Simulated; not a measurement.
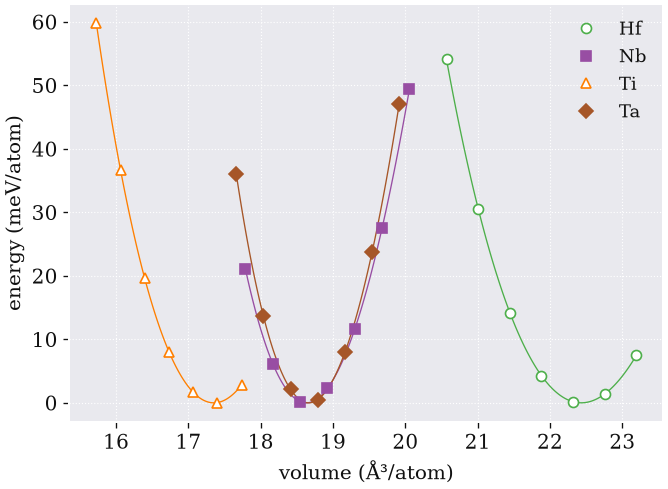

Plotted: energy against volume, with one curve for each element, for Hf, Nb, Ta and Ti (all in space group Fm-3m (No. 225)).

Computed with an electronic-structure code: all-electron LAPW DFT, no spin polarisation; energies at scaled volumes of the given cell, shape and fractions fixed, counted from the fit's minimum, third-order Birch-Murnaghan fit. Level: r2SCAN.

occupations Fermi–Dirac; smearing width 0.05 eV; potentials all electron LAPW, scalar relativistic.

Settings that differ: Hf: k mesh 10×10×10; Nb: k mesh 11×11×11; Ti: k mesh 11×11×11; Ta: k mesh 11×11×11.

The numbers behind the figure:

Hf:
| volume (Å³/atom) | energy (meV/atom) |
| --- | --- |
| 20.57 | 54.09 |
| 21.01 | 30.60 |
| 21.44 | 14.23 |
| 21.88 | 4.31 |
| 22.32 | 0.19 |
| 22.76 | 1.36 |
| 23.20 | 7.51 |

Nb:
| volume (Å³/atom) | energy (meV/atom) |
| --- | --- |
| 17.79 | 21.16 |
| 18.16 | 6.18 |
| 18.54 | 0.22 |
| 18.92 | 2.30 |
| 19.30 | 11.63 |
| 19.68 | 27.55 |
| 20.06 | 49.52 |

Ti:
| volume (Å³/atom) | energy (meV/atom) |
| --- | --- |
| 15.73 | 59.82 |
| 16.06 | 36.70 |
| 16.40 | 19.61 |
| 16.73 | 8.07 |
| 17.07 | 1.68 |
| 17.40 | 0.04 |
| 17.73 | 2.80 |

Ta:
| volume (Å³/atom) | energy (meV/atom) |
| --- | --- |
| 17.66 | 36.11 |
| 18.04 | 13.70 |
| 18.41 | 2.14 |
| 18.79 | 0.50 |
| 19.16 | 7.97 |
| 19.54 | 23.73 |
| 19.92 | 47.13 |

Run times: 4 timed runs behind this (r2SCAN equation of state) took 23 to 78 s of wall time each, on one thread of AMD EPYC 7R13 (Zen 3) or Arm Neoverse V1. The hosts were shared, so the times are rough. The program was a development build.
